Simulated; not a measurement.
The input:

```yaml
crystal:
  lattice:
    - [4.3113997005, 0.0, 0.0]
    - [-2.1556998503, 3.7337816665, 0.0]
    - [0.0, 0.0, 7.08878558]
  atoms:
    - { symbol: In, position: [0.3333333333, 0.6666666667, 0.00058814] }
    - { symbol: In, position: [0.6666666667, 0.3333333333, 0.50058814] }
    - { symbol: As, position: [0.3333333333, 0.6666666667, 0.37491186] }
    - { symbol: As, position: [0.6666666667, 0.3333333333, 0.87491186] }
hamiltonian:
  xc: r2scan
  pseudopotentials: { kind: paw }
kpoints:
  mp_grid: { grid: [7, 7, 4] }
  band_path:
    path:
      - [[0.0, 0.0, 0.0], [0.5, 0.0, 0.0], [0.3333333333, 0.3333333333, 0.0], [0.0, 0.0, 0.0], [0.0, 0.0, 0.5], [0.5, 0.0, 0.5], [0.3333333333, 0.3333333333, 0.5], [0.0, 0.0, 0.5]]
      - [[0.5, 0.0, 0.5], [0.5, 0.0, 0.0]]
      - [[0.3333333333, 0.3333333333, 0.0], [0.3333333333, 0.3333333333, 0.5]]
    npoints: 14
scf:
  occupations: { method: fermi_dirac, width: 0.05 }
  n_extra_bands: 10
output:
  forces: true
  stress: true
  eigenvalues: true
  fatbands: true
  write_density: true
  write_potential: true
  elf: true
  volumetric_format: npy
```

System: wurtzite InAs, space group P6_3mc (No. 186), 4 atoms in the cell.

Computed with an electronic-structure code: r2SCAN, built-in PAW, no spin polarisation, no spin-orbit coupling, 7×7×4 k mesh, 500 eV cutoff, Fermi-Dirac smearing of 0.05 eV.

Predict the main features of the band structure. The path is Γ–M–K–Γ–A–L–H–A|L–M|K–H.

A semiconductor. The gap along this path is 0.13 eV and direct: both edges lie at Γ. Two bands meet at the valence-band top at Γ: it is doubly degenerate (spin aside). The next level lies only 0.13 eV lower. The top valence band spans 2.4 eV and the lowest conduction band 3.2 eV. The direct gaps are 2.92 eV at M, 3.93 eV at H and 5.09 eV at K.

Spin-orbit coupling is left out, which matters for In and As. The PAW data sets were made with another functional. LDA, GGA and most meta-GGA functionals understate gaps. The usual form of InAs is zincblende.

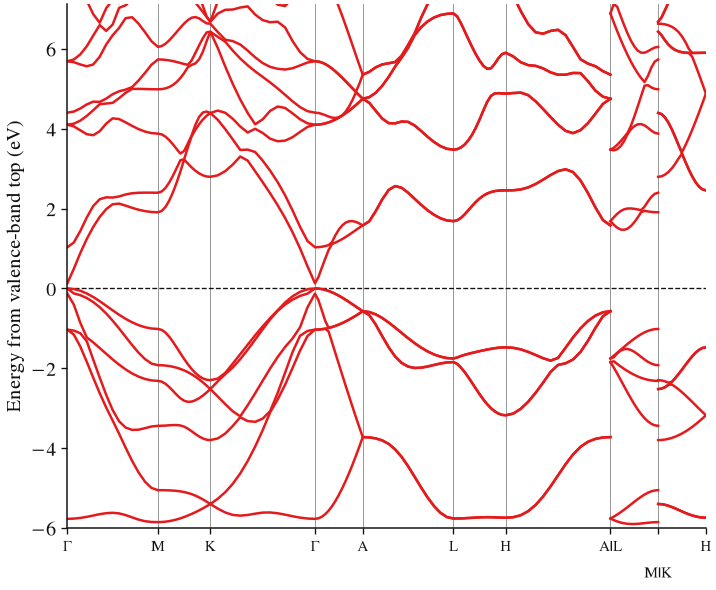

Band structure. Energies are counted from the top of the valence band.

Run time: a run of the r2SCAN band structure behind this (4 atoms in its input) needed 60 s on one thread of Intel Xeon at 2.3 GHz, with a peak memory of 0.79 GiB. Command: `dft run input.yaml --threads 1 --pin off --max-ram 3584MiB --backend cpu --events-out ev --progress --plain --runs-dir out`. The host was shared, so the time is rough. The program was a development build.
